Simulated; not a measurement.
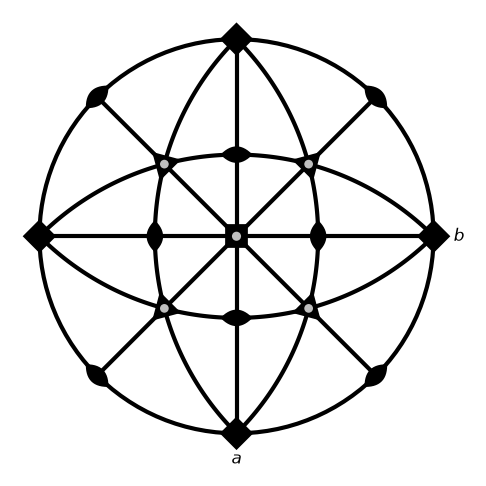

Stereographic projection: heavy lines are mirror planes (a heavy rim: a mirror in the plane of the page); lens, triangle, square and hexagon are 2-, 3-, 4- and 6-fold axes, a lens in an open square is −4, a triangle in an open hexagon −6; thin dashed diameters join the ends of axes that lie in the page; a small open circle marks inversion. The c axis points at the viewer. Computed from the symmetry operations of a computed or model structure of composition InPd.

Name the crystal class.

Answer. m-3m (Oh), order 48, cubic system: three fourfold axes, four threefold axes, six twofold axes, nine mirror planes, an inversion centre.

Can such a crystal be piezoelectric, pyroelectric or chiral?

Answer. It is centrosymmetric, so neither piezoelectric nor pyroelectric; it is not chiral.

Timing: the PBE cell relaxation behind this (8 atoms in its input) took 37 s of wall time on one thread of Intel Xeon 6975P-C (Granite Rapids), with a peak memory of 0.62 GiB. The host was shared with other jobs. The program was a development build.
